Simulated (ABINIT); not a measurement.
Dielectric calculation of PtS (part 3 of 3)

The same run, continued: PtS (P4₂/mmc, 4 atoms in the cell); Kohn-Sham DFT of a periodic cell, PBE, PseudoDojo NC SR PBE v0.4.1 standard (ABINIT 10.8.3); cutoff 952.4 eV, 6×6×4 k-mesh, fixed occupations. The structure derives from a Materials Project entry. The run did not end well.

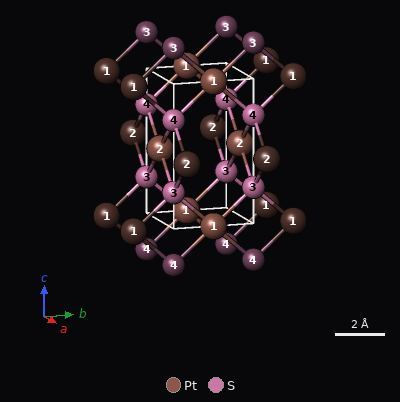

Fig. 1: The structure as given in the input (ball-and-stick view of the cell of the calculation, seen slightly off an axis; neighbours outside the cell are drawn fainter; atoms are numbered from 1 in the order of the input).

**Output, continued**
```
     iter   2DEtotal(Ha)        deltaE(Ha) residm    vres2
-ETOT  1  -323.28800004620     -3.233E+02 1.560E+01 9.620E+04
 ETOT  2  -379.51981416974     -5.623E+01 5.053E+00 2.161E+04
 ETOT  3  -393.56191595145     -1.404E+01 1.150E+00 6.724E+01
 ETOT  4  -394.82216971928     -1.260E+00 3.342E-01 6.240E+01
 ETOT  5  -395.20311605584     -3.809E-01 1.199E-01 2.518E+01
 ETOT  6  -395.34548422319     -1.424E-01 6.165E-02 2.216E-01
 ETOT  7  -395.39699903965     -5.151E-02 2.560E-02 8.658E-01
 ETOT  8  -395.42024393506     -2.324E-02 1.318E-02 8.630E-03
 ETOT  9  -395.43083015684     -1.059E-02 8.078E-03 1.317E-01
 ETOT 10  -395.43616321844     -5.333E-03 4.683E-03 3.618E-03
 ETOT 11  -395.43884084531     -2.678E-03 2.823E-03 2.437E-02
 ETOT 12  -395.44027596589     -1.435E-03 1.640E-03 1.137E-03
 ETOT 13  -395.44103962783     -7.637E-04 1.018E-03 5.359E-03
 ETOT 14  -395.44146443027     -4.248E-04 5.726E-04 1.541E-04
 ETOT 15  -395.44170022486     -2.358E-04 3.947E-04 3.405E-05
 ETOT 16  -395.44183343018     -1.332E-04 2.004E-04 3.595E-05
 ETOT 17  -395.44190951924     -7.609E-05 1.646E-04 5.018E-06
 ETOT 18  -395.44195327737     -4.376E-05 7.022E-05 3.988E-05
 ETOT 19  -395.44197870808     -2.543E-05 6.612E-05 2.626E-06
 ETOT 20  -395.44199349113     -1.478E-05 2.468E-05 3.638E-05
 ETOT 21  -395.44200219496     -8.704E-06 2.446E-05 8.125E-06
 ETOT 22  -395.44200728303     -5.088E-06 8.714E-06 3.347E-05
 ETOT 23  -395.44201031252     -3.029E-06 8.795E-06 1.265E-05
 ETOT 24  -395.44201208685     -1.774E-06 3.091E-06 2.949E-05
 ETOT 25  -395.44201314699     -1.060E-06 3.158E-06 4.271E-05
 ETOT 26  -395.44201376273     -6.157E-07 1.096E-06 6.575E-05
 ETOT 27  -395.44201414701     -3.843E-07 1.132E-06 5.116E-05
 ETOT 28  -395.44201438552     -2.385E-07 3.956E-07 1.058E-05
 ETOT 29  -395.44201452224     -1.367E-07 4.027E-07 3.734E-06
 ETOT 30  -395.44201460221     -7.997E-08 1.426E-07 2.448E-06
 ETOT 31  -395.44201465071     -4.850E-08 1.441E-07 7.477E-07
 ETOT 32  -395.44201467934     -2.863E-08 5.145E-08 3.280E-07
 ETOT 33  -395.44201469654     -1.720E-08 5.165E-08 5.970E-08
 ETOT 34  -395.44201470677     -1.022E-08 1.854E-08 5.411E-08
 ETOT 35  -395.44201471293     -6.164E-09 1.857E-08 1.116E-08
 ETOT 36  -395.44201471661     -3.680E-09 6.678E-09 8.800E-09
 ETOT 37  -395.44201471881     -2.199E-09 6.680E-09 9.694E-10

 At SCF step   37       vres2   =  9.69E-10 < tolvrs=  1.00E-09 =>converged.
-open ddk wf file :runo_DS2_1WF13
-open ddk wf file :runo_DS2_1WF14
-open ddk wf file :runo_DS2_1WF15
================================================================================

 ----iterations are completed or convergence reached----

 Mean square residual over all n,k,spin=   15.504E-12; max=  66.799E-10

 2DEtotal=   -0.3954420147E+03 Ha. Also 2DEtotal=   -0.107605254004E+05 eV
    (  non-var. 2DEtotal :   -3.9544197229E+02 Ha)

--------------------------------------------------------------------------------
 Perturbation wavevector (in red.coord.)   0.000000  0.000000  0.000000
 Perturbation : homogeneous electric field along direction   3
 The set of symmetries contains only one element for this perturbation.
 symkpt : not enough symmetry to change the number of k points.

--------------------------------------------------------------------------------

--------------------------------------------------------------------------------

 Initialisation of the first-order wave-functions :
  ireadwf=   0

--- !BeginCycle
iteration_state: {dtset: 3, }
solver: {iscf: 7, nstep: 80, nline: 4, wfoptalg: 0, }
tolerances: {tolvrs: 1.00E-09, }
...

     iter   2DEtotal(Ha)        deltaE(Ha) residm    vres2
-ETOT  1  -171.76267442020     -1.718E+02 1.206E+01 1.384E+04
 ETOT  2  -186.43405363182     -1.467E+01 1.465E+00 1.823E+03
 ETOT  3  -188.75357215279     -2.320E+00 4.714E-01 5.097E+01
 ETOT  4  -189.11531844485     -3.617E-01 1.011E-01 3.902E+00
```

The run was set up as follows.

**Input**
```
# Datasets
ndtset 3

# Pseudopotentials
pp_dirpath "./"
pseudos "Pt.upf, S.upf"

# Structure
acell 3*1.0 Angstrom
rprim
     3.4944617300     0.0000000000     0.0000000000
     0.0000000000     3.4944617300     0.0000000000
     0.0000000000     0.0000000000     6.1162938900
ntypat 2
znucl 78 16
natom 4
typat 1 1 2 2
xred
            0.0            1/2            0.0
            1/2            0.0            1/2
            0.0            0.0            1/4
            0.0            0.0            3/4

# Plane-wave basis
ecut 952.398519 eV

# k points
ngkpt 6 6 4
nshiftk 1
shiftk 0.5 0.5 0.5

# Exchange and correlation
ixc 11

# Bands and occupations
nband 24
occopt 1

# SCF cycle
nstep 80
diemac 6.0

# Output
prteig 0
prtebands 0
prtwf 0
prtden 0
prtpot 0

# Dataset 1: ground state
kptopt1 1
tolvrs1 1.0e-15
prtwf1 1

# Dataset 2: derivatives of the wave functions by k
iscf2 -3
rfelfd2 2
rfdir2 1 1 1
getwfk2 1
kptopt2 2
nqpt2 1
qpt2 0.0 0.0 0.0
tolwfr2 1.0e-18
prtwf2 1

# Dataset 3: response at q = 0 to electric field
rfelfd3 3
rfdir3 1 1 1
getwfk3 1
getddk3 2
kptopt3 2
nqpt3 1
qpt3 0.0 0.0 0.0
tolvrs3 1.0e-9
```

Run as:
```bash
mpirun --bind-to none -np 4 abinit run.abi > log 2>&1
```

**What the run reported**

```tsv
quantity	value
outcome	stopped at the time limit
space group (tolerance 0.01 Å)	P4₂/mmc (131)
electrons treated	48
free energy	−7709.5157 eV
Fermi energy of the self-consistent step	8.248 eV
pressure	1.04 GPa
largest force (length of the vector)	under 0.001 eV/Å
hardware	4 threads of Arm Neoverse V1, 24 GiB of memory available, shared host
wall time	25 min
peak memory	0.24 GiB
```

**What went wrong**

The run was cut off by its time limit, so the output is incomplete. Points of doubt noted for this run: cutoff too low for stress.
